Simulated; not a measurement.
**Single-point calculation of Al₄Ga₁₂N₁₇ (charge −1) (part 1 of 2)**

System: Al₄Ga₁₂N₁₇ (defect cell, 33 atoms in the cell, total charge −1).
Method: DFT, revPBE, plane waves, PAW, no spin polarisation.

The structure derives from a Materials Project entry. Figures and captions count atoms from 1; the log counts them from 0 in places.

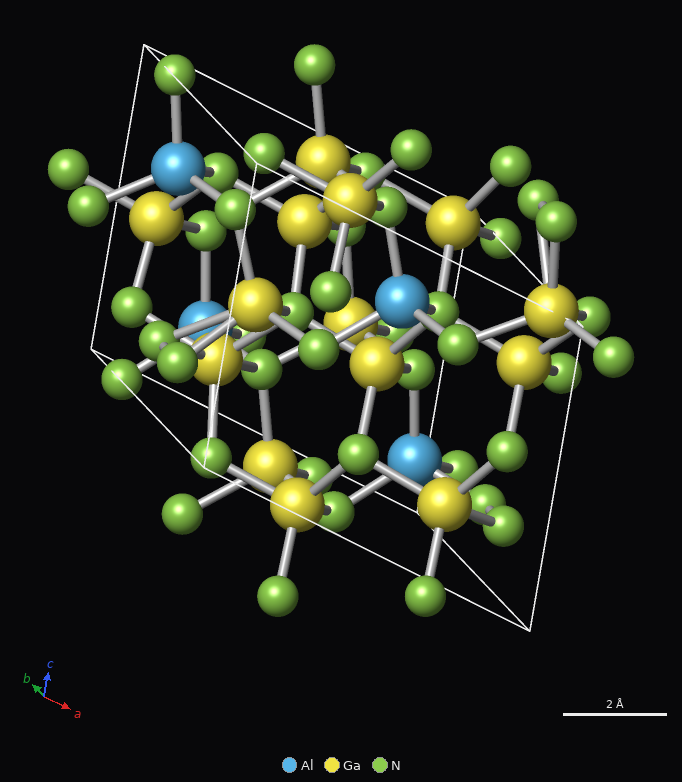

Fig. 1: The input geometry (ball-and-stick view of the cell of the calculation, seen slightly off an axis; bonded neighbours outside the cell are drawn too). An atom can appear more than once, as a periodic image.

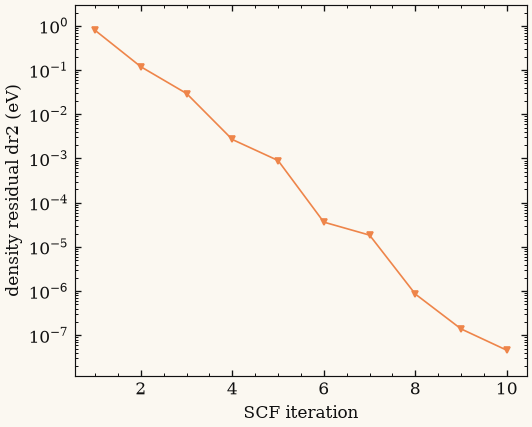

Fig. 2: Convergence of the self-consistent field: density residual dr2 against the SCF iteration. The residual falls at every step.

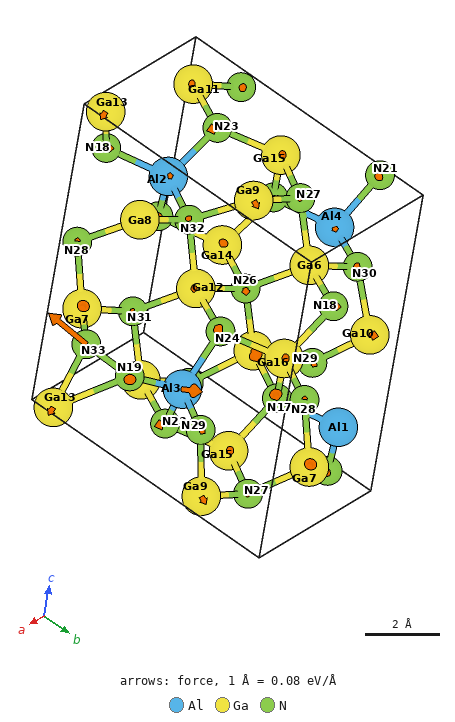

Fig. 3: Forces on the atoms as orange arrows (ball-and-stick view of the cell of the calculation, seen slightly off an axis; atoms are numbered from 1 in the order of the input); the smallest are left out. The largest act on N33 (0.11 eV/Å); Al3 (0.06 eV/Å); Ga5 (0.04 eV/Å); N17 (0.04 eV/Å), among others. The geometry is not a stationary point of this energy.

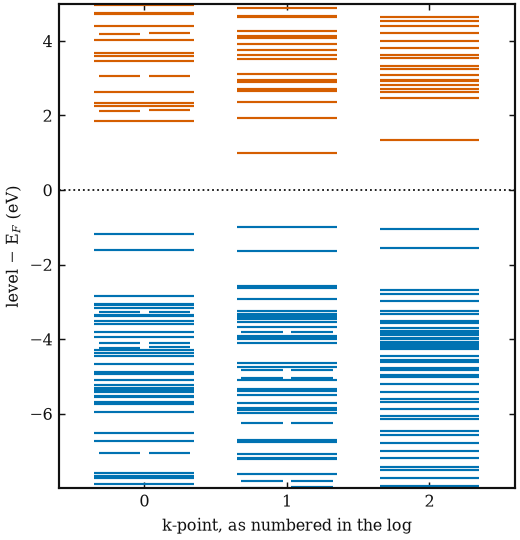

Fig. 4: Kohn–Sham levels near the Fermi level (dotted) at the few k-points that the log prints; levels within 0.02 eV of each other stand side by side. Among these points the highest filled and lowest empty levels are 1.98 eV apart, which is the gap on the mesh.

The input and output of the run follow.

### The input
```yaml
crystal:
  lattice:
    - [-5.189705925, 0.0, -5.5320302945]
    - [-5.1974839481, 0.0, 5.5322870545]
    - [5.1935949365, 6.3908402748, -0.00012838]
  atoms:
    - { symbol: Al, position: [0.2906416601, 0.9424719897, 0.25] }
    - { symbol: Al, position: [0.5557424585, 0.20614993, 0.764457847] }
    - { symbol: Al, position: [0.7776658682, 0.4957074335, 0.25] }
    - { symbol: Al, position: [0.0412846116, 0.6916920831, 0.735542153] }
    - { symbol: Ga, position: [0.1710803208, 0.5093419742, 0.25] }
    - { symbol: Ga, position: [0.4583901745, 0.7822278029, 0.7498906544] }
    - { symbol: Ga, position: [0.7042937434, 0.0181112442, 0.25] }
    - { symbol: Ga, position: [0.9584995201, 0.2823371485, 0.7501093456] }
    - { symbol: Ga, position: [0.8344629301, 0.6663239982, -0.0075702028] }
    - { symbol: Ga, position: [0.0920331329, 0.9238942009, 0.5075702028] }
    - { symbol: Ga, position: [0.34025409, 0.1551504452, 0.0001796169] }
    - { symbol: Ga, position: [0.5900744731, 0.4049708283, 0.4998203831] }
    - { symbol: Ga, position: [0.9265336814, 0.0609175435, -0.0103129455] }
    - { symbol: Ga, position: [0.1868466269, 0.321230489, 0.5103129455] }
    - { symbol: Ga, position: [0.4023750424, 0.572453997, -0.0021960667] }
    - { symbol: Ga, position: [0.6545711091, 0.8246500637, 0.5021960667] }
    - { symbol: "N", position: [0.3857800601, 0.7187894404, 0.25] }
    - { symbol: "N", position: [0.649153668, 0.9795525114, 0.7605137178] }
    - { symbol: "N", position: [0.9423893827, 0.3448910216, 0.25] }
    - { symbol: "N", position: [0.1386399501, 0.4690387936, 0.7394862822] }
    - { symbol: "N", position: [0.0389514695, 0.8323768554, -0.0134680545] }
    - { symbol: "N", position: [0.302419524, 0.0958449099, 0.5134680545] }
    - { symbol: "N", position: [0.520922036, 0.3511151907, -0.0018514737] }
    - { symbol: "N", position: [0.7727735097, 0.6029666643, 0.5018514737] }
    - { symbol: "N", position: [0.1124865341, 0.2561289813, -0.0074678993] }
    - { symbol: "N", position: [0.3699544334, 0.5135968806, 0.5074678993] }
    - { symbol: "N", position: [0.5957591786, 0.7543091382, -0.0063810538] }
    - { symbol: "N", position: [0.8521402325, 0.010690192, 0.5063810538] }
    - { symbol: "N", position: [0.9707528514, 0.6709867532, 0.25] }
    - { symbol: "N", position: [0.2273471812, 0.8820324024, 0.745824089] }
    - { symbol: "N", position: [0.4786989023, 0.1304012703, 0.25] }
    - { symbol: "N", position: [0.7315230921, 0.3862083134, 0.754175911] }
    - { symbol: "N", position: [0.9295231981, 1.147408156, 0.25] }
  host:
    lattice:
      - [5.1935949365, 0.0, -0.00012838]
      - [0.0, 3.1954201374, 0.0]
      - [-0.0038890115, 0.0, 5.5321586745]
    atoms:
      - { symbol: Al, position: [0.0005224623, 0.5, 0.6673119604] }
      - { symbol: Ga, position: [0.4991303624, 0.5, 0.3351907145] }
      - { symbol: Ga, position: [0.4991927331, 0.0, 0.8312983414] }
      - { symbol: Ga, position: [0.9998066578, 0.0, 0.1662298091] }
      - { symbol: "N", position: [0.1193080173, 0.5, 0.3411965508] }
      - { symbol: "N", position: [0.1169919225, 0.0, 0.8253068738] }
      - { symbol: "N", position: [0.6201889502, 0.0, 0.1661594762] }
      - { symbol: "N", position: [0.6324589044, 0.5, 0.6673072738] }
total_charge: -1
basis:
  ecutwfc: "40.4 Ry"
  xc_grid: 1
kpoints:
  mp_grid: { grid: [2, 2, 2], shift: [0.5, 0.5, 0.5] }
hamiltonian:
  xc: revpbe
scf:
  occupations: { method: gaussian, width: 0.01 }
output:
  forces: true
  eigenvalues: true
```

Command:
```bash
dft run input.yaml --threads 4 --pin off --max-ram 10240MiB --backend cpu --events-out ev --progress --plain --runs-dir out
```

### The program's output
```
Engine: dft, x86_64-unknown-linux-gnu
Pseudopotentials: kind: paw
Pseudopotential: Al, paw, valence charge 3, recommended cutoff 420 eV (normal), Al.paw
Pseudopotential: Ga, paw, valence charge 13, recommended cutoff 420 eV (normal), Ga.paw
Pseudopotential: N, paw, valence charge 5, recommended cutoff 420 eV (normal), N.paw
Functional definition: revPBE
  parameter kappa = 1.245
  parameter beta = 0.06672455060314922
  exchange = pbe_x(kappa = kappa, mu = beta*pi^2/3)
  correlation = pbe_c(beta = beta)
Crystal: 33 atoms, lattice volume = 367.241 Å³
Basis set: ecut = 549.6700021689576 eV, 10767 PW (Γ)
Bands: 160, of which v1, the nominal top of the filled ones, is band 127 counted from 1 (126 counted from 0)
Symmetry: 2 space group operations
Space group: Cm (ITA 8), of the structure as read, at distance tolerance 7.2e-5 Å
k-points: 3 of 8 (time reversal used)
Non-local potential: Al, projectors of the file, l = 0: 2, l = 1: 2, l = 2: 1
Non-local potential: Ga, projectors of the file, l = 0: 2, l = 1: 2, l = 2: 3, l = 3: 1
Non-local potential: N, projectors of the file, l = 0: 2, l = 1: 2, l = 2: 1
PAW form: soft (Blöchl's): semilocal exchange-correlation on the pseudo side does not see the compensation charge
PAW frozen core: Al, regenerated for the run's functional, and the local potential with it (the file was generated under x = pbe(κ = 0.804, μ = 0.2195149727645171), c = pbe(β = 0.06672455060314922))
PAW frozen core: Ga, regenerated for the run's functional, and the local potential with it (the file was generated under x = pbe(κ = 0.804, μ = 0.2195149727645171), c = pbe(β = 0.06672455060314922))
PAW frozen core: N, regenerated for the run's functional, and the local potential with it (the file was generated under x = pbe(κ = 0.804, μ = 0.2195149727645171), c = pbe(β = 0.06672455060314922))
PAW one-centre angular grid: Al, 110 points (default); XC on 64 Gauss nodes
PAW one-centre angular grid: Ga, 590 points (default); XC on 64 Gauss nodes
PAW one-centre angular grid: N, 110 points (default); XC on 64 Gauss nodes
Initial density: superposition of atomic densities (neutral atoms scaled as one to the charged cell's electrons: chi_scale 0, normalization atom), corrected by the library's trained network
Initial wavefunctions: pseudopotential atomic-orbital guess
Functional: x = revpbe(κ = 1.245, μ = 0.2195149727645171), c = pbe(β = 0.06672455060314922)
SCF iter   1: F=—  HF=-54154.663149 eV  |F-HF|=—  |Δ(HF+E_count)|=         —  Δρ=1.55e-2  dr2=7.92e-1  ethr=1.77e-3  ⟨swp⟩=6.0  Hψ=1843  notcnv=0  defer=5
preconditioner: auto → Resta (q_TF=auto, 2.566 Å⁻¹)  ε∞=4.8  [insulator: Δε(μ)=2.380 eV  Ē_g=15.851 eV  σ=0.010 eV  W_gap=1.00  n_scr=100 (ndim 8)  ℏωp=30.9 eV  f_vac=0.002  D(μ)=0.00/eV (n_scr^D=0)  ε∞_Penn≈4.8]
SCF iter   2: F=—  HF=-54154.421173 eV  |F-HF|=—  |Δ(HF+E_count)|=   2.42e-1  Δρ=5.49e-3  dr2=1.19e-1  ethr=3.12e-4  ⟨swp⟩=2.0  Hψ=841  notcnv=0  defer=77
SCF iter   3: F=—  HF=-54154.373524 eV  |F-HF|=—  |Δ(HF+E_count)|=   4.76e-2  Δρ=2.38e-3  dr2=2.95e-2  ethr=4.68e-5  ⟨swp⟩=2.0  Hψ=806  notcnv=0  defer=38
automatic band count: iteration 3 solves 147 bands in place of 160: the levels show a gap, and the empty bands left out lie too high to hold charge; the band table lists the bands solved (type scf.n_extra_bands for more)
SCF iter   4: F=—  HF=-54154.368168 eV  |F-HF|=—  |Δ(HF+E_count)|=   5.36e-3  Δρ=1.03e-3  dr2=2.69e-3  ethr=1.16e-5  ⟨swp⟩=3.0  Hψ=805  notcnv=0  defer=38
SCF iter   5: F=—  HF=-54154.369611 eV  |F-HF|=—  |Δ(HF+E_count)|=   1.44e-3  Δρ=5.20e-4  dr2=9.00e-4  ethr=1.06e-6  ⟨swp⟩=2.0  Hψ=806  notcnv=0  defer=38
SCF iter   6: F=—  HF=-54154.369384 eV  |F-HF|=—  |Δ(HF+E_count)|=   2.27e-4  Δρ=9.24e-5  dr2=3.64e-5  ethr=3.54e-7  ⟨swp⟩=2.0  Hψ=784  notcnv=0  defer=38
SCF iter   7: F=—  HF=-54154.368974 eV  |F-HF|=—  |Δ(HF+E_count)|=   4.10e-4  Δρ=7.03e-5  dr2=1.85e-5  ethr=1.43e-8  ⟨swp⟩=2.0  Hψ=822  notcnv=0  defer=38
SCF iter   8: F=—  HF=-54154.368976 eV  |F-HF|=—  |Δ(HF+E_count)|=   1.39e-6  Δρ=1.56e-5  dr2=8.60e-7  ethr=7.27e-9  ⟨swp⟩=2.0  Hψ=784  notcnv=0  defer=38
SCF iter   9: F=—  HF=-54154.368976 eV  |F-HF|=—  |Δ(HF+E_count)|=   5.44e-7  Δρ=6.14e-6  dr2=1.40e-7  ethr=3.39e-10  ⟨swp⟩=2.0  Hψ=784  notcnv=0  defer=38
SCF iter  10: F=-54154.368976 eV  HF=-54154.368976 eV  |F-HF|=3.13e-8  |Δ(HF+E_count)|=   1.78e-8  Δρ=3.71e-6  dr2=4.61e-8  ethr=3.94e-11  ⟨swp⟩=11.0  Hψ=1931  notcnv=0
SCF 1 converged in 10 iterations: F = -54154.368976 eV  dr2 = 4.61e-8
  greatest PAW one-centre occupation: 0.997 electrons in one spin orbital (limit 2), on the Ga atom at site 4 (counted from 0), in its partial waves of l = 2
SCF converged after 10 iterations
Free energy (F): -54154.368976 eV
Harris-Foulkes:  -54154.368976 eV  (|F-HF|=3.13e-8)
Internal energy: -54154.368976 eV  (E = F + TS)
E sigma→0 (E₀):  -54154.368976 eV
Fermi energy:    11.458741 eV
```

Run time: the run behind this (33 atoms in its input) took 8.9 s of wall time on 4 threads of AMD EPYC 7B13 (Zen 3), with a peak memory of 1.5 GiB. The machine was shared with other jobs. The program was a development build.
